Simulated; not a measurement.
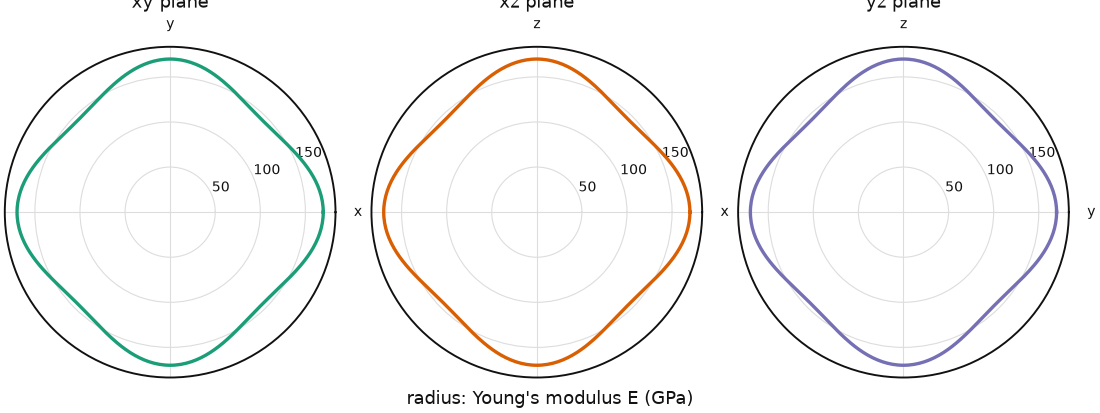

**Figure.** Young's modulus as a function of direction in the xy, xz and yz planes for SrO, space group Fm-3m (No. 225).

Over all directions E runs from 138 to 170 GPa, a ratio of 1.23. E is 170 GPa along x, y and z alike, and 138 GPa along the body diagonal x + y + z. The Hill averages are K = 99 GPa and G = 60 GPa; K/G = 1.65.

Calculation: all-electron LAPW DFT, no spin polarisation; elastic constants in Voigt order on the axes of the given cell. Level: PBE.

```tsv
setting	value
k mesh	7×7×7
occupations	Fermi–Dirac
smearing width	0.05 eV
potentials	all electron LAPW, scalar relativistic
wave cutoff	229.6 eV
density cutoff	918.4 eV
program settings	basis error eV/atom 0.001
```

Structure:
```
CELL_PARAMETERS angstrom
0.00000 2.56630 2.56630
2.56630 0.00000 2.56630
2.56630 2.56630 0.00000
ATOMIC_POSITIONS crystal
Sr 0.50000 0.50000 0.50000
O 0.00000 0.00000 0.00000
```

Caveats: cell stressed by over 3 GPa.

Run time: the PBE elastic-constant run behind this (2 atoms in its input) needed 26 s (wall time) on one thread of Arm Neoverse V2, with a peak memory of 0.32 GiB. The host was shared, and the program was a development build.
